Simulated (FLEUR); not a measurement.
## A series of single points on CdS

System: CdS (P6₃mc, 4 atoms in the cell).
Method: Kohn-Sham DFT of a periodic cell, PBEsol, all-electron, no spin polarisation (FLEUR MaX-R8.1 (later development tree)).

The 6 runs differ only in the geometry, by an even scaling of the cell at fixed fractional positions. The structure derives from an entry of the Crystallography Open Database.

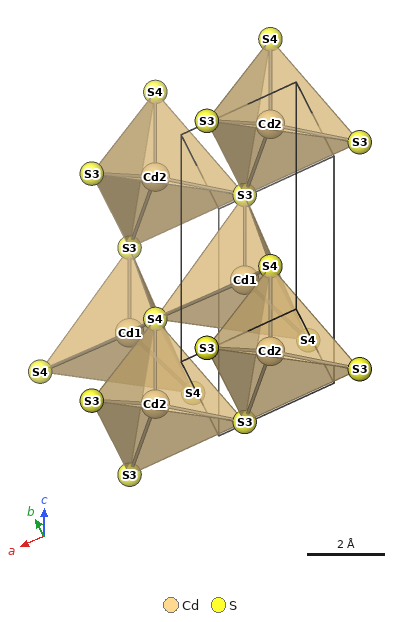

Figure 1. The structure of run 4 (polyhedral view of the cell of the calculation, repeated 2 × 1 × 1, seen at an oblique angle; polyhedra are completed across the faces of the cell; atoms are numbered from 1 in the order of the input). An atom can appear more than once, as a periodic image.

**Input of run 4**
```
<?xml version="1.0" encoding="UTF-8" standalone="no"?>
<fleurInput fleurInputVersion="0.39">
   <comment>
      CdS                                                                                                 
   </comment>
   <calculationSetup>
      <cutoffs Kmax="5.33" Gmax="16.5" GmaxXC="16.5" numbands="0"/>
      <scfLoop itmax="60" minDistance="0.00001" maxIterBroyd="15" imix="Anderson" alpha="0.05" precondParam="0.0" spinf="2.0" sdNocoIR="T"/>
      <coreElectrons ctail="T" frcor="F" kcrel="0" coretail_lmax="0"/>
      <xcFunctional name="PBEs" relativisticCorrections="F"/>
      <magnetism jspins="1"/>
      <soc l_soc="F" theta="0.0" phi="0.0" spav="F"/>
      <expertModes spex="0" secvar="F"/>
      <geometryOptimization l_f="F" forcealpha="1.0" forcemix="BFGS" epsdisp="0.00001" epsforce="0.00001"/>
      <ldaU l_linMix="F" mixParam="0.05" spinf="1.0"/>
   </calculationSetup>
   <cell>
      <bzIntegration valenceElectrons="52.0" mode="hist" fermiSmearingEnergy="0.00183747">
         <kPointListSelection listName="default-1"/>
         <!-- k-points included here -->
         <xi:include xmlns:xi="http://www.w3.org/2001/XInclude" href="kpts.xml"> </xi:include>
      </bzIntegration>
      <!-- symmetry operations included here -->
      <xi:include xmlns:xi="http://www.w3.org/2001/XInclude" href="sym.xml"> </xi:include>
      <bulkLattice scale="1.0">
         <bravaisMatrix>
            <row-1>    7.8423634170900005     0.0000000000000000     0.0000000000000000</row-1>
            <row-2>   -3.9211817085450003     6.7916859448994336     0.0000000000000000</row-2>
            <row-3>    0.0000000000000000     0.0000000000000000    12.7310849014301990</row-3>
         </bravaisMatrix>
      </bulkLattice>
   </cell>
   <atomSpecies>
      <species name="Cadmium (Cd)" element="Cd" atomicNumber="48">
         <mtSphere radius="2.45" gridPoints="837" logIncrement="0.015"/>
         <atomicCutoffs lmax="10" lnonsphr="10"/>
         <electronConfig flipSpins="F">
            <coreConfig>(1s1/2) (2s1/2) (2p1/2) (2p3/2) (3s1/2) (3p1/2) (3p3/2) (3d3/2) (3d5/2)</coreConfig>
            <valenceConfig>(4s1/2) (4p1/2) (4p3/2) (5s1/2) (4d3/2) (4d5/2)</valenceConfig>
         </electronConfig>
         <energyParameters s="5" p="5" d="4" f="4"/>
         <lo type="SCLO" l="0" n="4" eDeriv="0"/>
         <lo type="SCLO" l="1" n="4" eDeriv="0"/>
         <lo type="SCLO" l="1" n="4" eDeriv="1"/>
         <lo type="SCLO" l="2" n="4" eDeriv="2"/>
         <lo type="SCLO" l="3" n="4" eDeriv="2"/>
      </species>
      <species name="Sulfur (S)" element="S" atomicNumber="16">
         <mtSphere radius="1.84" gridPoints="629" logIncrement="0.018"/>
         <atomicCutoffs lmax="8" lnonsphr="8"/>
         <electronConfig flipSpins="F">
            <coreConfig>(1s1/2) (2s1/2) (2p1/2) (2p3/2)</coreConfig>
            <valenceConfig>(3s1/2) (3p1/2) (3p3/2)</valenceConfig>
            <stateOccupation state="(3p1/2)" spinUp="0.666667" spinDown="0.666667"/>
            <stateOccupation state="(3p3/2)" spinUp="1.333333" spinDown="1.333333"/>
         </electronConfig>
         <energyParameters s="3" p="3" d="3" f="4"/>
         <lo type="SCLO" l="0" n="3" eDeriv="2"/>
         <lo type="SCLO" l="1" n="3" eDeriv="2"/>
         <lo type="SCLO" l="2" n="3" eDeriv="2"/>
         <lo type="SCLO" l="3" n="4" eDeriv="2"/>
      </species>
   </atomSpecies>
   <atomGroups>
      <atomGroup species="Cadmium (Cd)">
         <relPos label="                   1">-1.000/3.000 1.000/3.000 1.000/2.000</relPos>
         <relPos label="                   2">1.000/3.000 -1.000/3.000 .0000000000</relPos>
         <force calculate="T" relaxXYZ="TTT"/>
      </atomGroup>
      <atomGroup species="Sulfur (S)">
         <relPos label="                   3">-1.000/3.000 1.000/3.000 -1.000/8.000</relPos>
         <relPos label="                   4">1.000/3.000 -1.000/3.000 3.000/8.000</relPos>
         <force calculate="T" relaxXYZ="TTT"/>
      </atomGroup>
   </atomGroups>
   <output dos="F" band="F" slice="F">
      <checks vchk="F" cdinf="F"/>
      <bandDOS minEnergy="-.5*Htr" maxEnergy="0.5*Htr" sigma="0.015" storeEVData="T"/>
      <vacuumDOS vacdos="F" integ="F" star="F" nstars="0" locx1="0.0" locy1="0.0" locx2="0.0" locy2="0.0" nstm="0" tworkf="0.0"/>
      <unfoldingBand unfoldBand="F" supercellX="1" supercellY="1" supercellZ="1"/>
      <plotting iplot="0" polar="F">
         <plot TwoD="T" vec1="  1.0  0.0  0.0" vec2="  0.0  1.0  0.0" vec3="  0.0  0.0  1.0" zero="  0.0  0.0  0.0" file="plot"/>
      </plotting>
      <chargeDensitySlicing numkpt="0" minEigenval="0.0" maxEigenval="0.0" nnne="0" pallst="F"/>
      <specialOutput eonly="F"/>
      <moessbauerParams electricFieldGradient="T" isomerShift="T" coreHyperfine="T" valenceHyperfine="T"/>
      <magneticCircularDichroism mcd="F" energyLo="-10.0" energyUp="0.0"/>
   </output>
  <!-- We include the file relax.xml here to enable relaxations (see documentation) -->
  <xi:include xmlns:xi="http://www.w3.org/2001/XInclude" href="relax.xml"> <xi:fallback/> </xi:include>
</fleurInput>
```

Command:
```bash
inpgen -f crystal.txt -profile fastHighL; mpirun -n 4 fleur_MPI -pe_per_kpt 1
```

Run 3 has the same physical settings and fractional positions; its lattice vectors (Å) are:
```
   4.122147    0.000000    0.000000
  -2.061073    3.569884    0.000000
   0.000000    0.000000    6.691784
```

**Results, with one run withheld**

```tsv
run	volume per atom (Å³)	free energy per atom, from the lowest run given (meV)	gap on the mesh (eV)
1	23.614	9.15	1.19
2	24.116	1.78	1.15
3	24.618	?	?
4	25.121	0.00	1.06
5	25.623	4.67	1.01
6	26.126	12.53	0.97
```

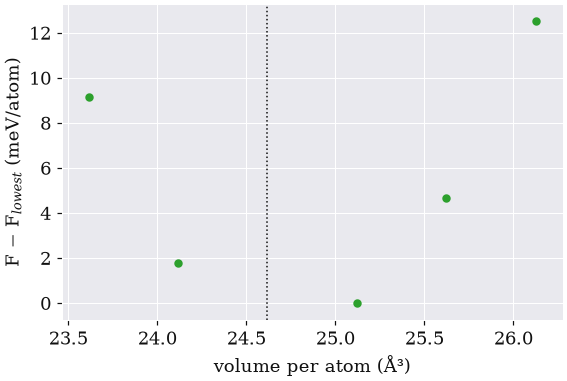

Figure 2. Free energy per atom of the runs given; the dotted line marks run 3.

Estimate the energy of run 3 from the others.

A cubic polynomial in V^(−2/3) (the Birch–Murnaghan form), fitted to the 5 runs given, misses them by under 0.01 meV per atom. With x = V^(−2/3) − 0.11730 Å⁻², it reads F = −0.97397 − 818.52 x + 7.6177e+05 x² + 2.1614e+06 x³ (meV per atom). At run 3 it gives −1.11 meV per atom, and the run itself gives −1.11. The fit has its minimum at 24.722 Å³ per atom, where V d²F/dV² gives 61.2 GPa. Cell shape and fractional positions are held, so this is the stiffness under even scaling; the relaxed bulk modulus wasn't computed. The gap on the mesh goes, without turning, from 1.19 eV in run 1 to 0.97 eV in run 6; run 3 has 1.10 eV. These are gaps of this functional on this mesh, which can miss the band edges; they aren't the measured gap.

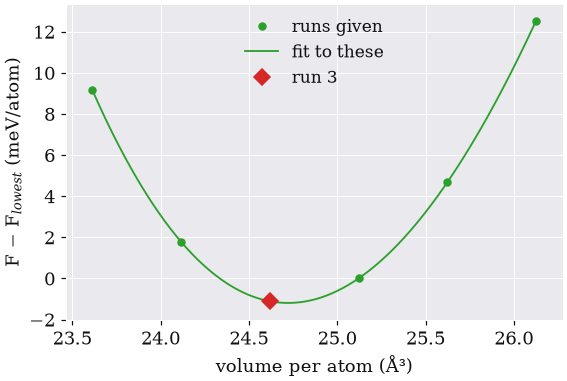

Figure 3. The fit and the withheld run.

**Output (run 3)**
```
Welcome to FLEUR        (www.flapw.de)
      MaX-Release 8.1          (www.max-centre.eu)

 ========== k-point set info ==========
 Selected k-point list: default-1
 k-point list type: mesh
 7 x 7 x 4
 Number of k points: 24

 ------------Calculation Setup---------------------------
 Number of MPI-tasks      :            4
 Number of PE/node        :            4
 Number of OMP-threads    :            1
 Using exactly            1  PE per kpt
 Using exactly            1  PE per kpt
 Using exactly            1  PE per kpt
 k-points in parallel     :            4
 pe's per k-point         :            1
 No of k-point loops      :            6
 Using exactly            1  PE per kpt
 Eigenvalue solver        :       lapack
 Number of basis functions:         1877
 Approximate size of matrices (H+S) per k-point:         0.105 GB
 --------------------------------------------------------

 Iteration:     1   Distance:       7.73076271 me/bohr^3

 Iteration:     2   Distance:       6.90336150 me/bohr^3

 Iteration:     3   Distance:       3.63850968 me/bohr^3

 Iteration:     4   Distance:       1.56486340 me/bohr^3

 Iteration:     5   Distance:       1.05718009 me/bohr^3

 Iteration:     6   Distance:       0.26682625 me/bohr^3

 Iteration:     7   Distance:       0.21072121 me/bohr^3

 Iteration:     8   Distance:       0.03012704 me/bohr^3

 Iteration:     9   Distance:       0.00756138 me/bohr^3

 Iteration:    10   Distance:       0.00271472 me/bohr^3

 Iteration:    11   Distance:       0.00051752 me/bohr^3

 Iteration:    12   Distance:       0.00045814 me/bohr^3

 Iteration:    13   Distance:       0.00013238 me/bohr^3

 Iteration:    14   Distance:       0.00001388 me/bohr^3

 Iteration:    15   Distance:       0.00001590 me/bohr^3

 Iteration:    16   Distance:       0.00001404 me/bohr^3

 Iteration:    17   Distance:       0.00000651 me/bohr^3

 ********************************************************************
 Run finished successfully
 Stop message:
   all done
 ********************************************************************
```

Wall-clock times with 4 atoms in the input: PBEsol equation of state (5 runs), 9.5 to 12 min each; PBEsol single point, 12 min. They ran on 4 MPI ranks of AMD EPYC 7R43 (Zen 3). This isn't a like-for-like benchmark. The hosts were shared, so the times are rough.
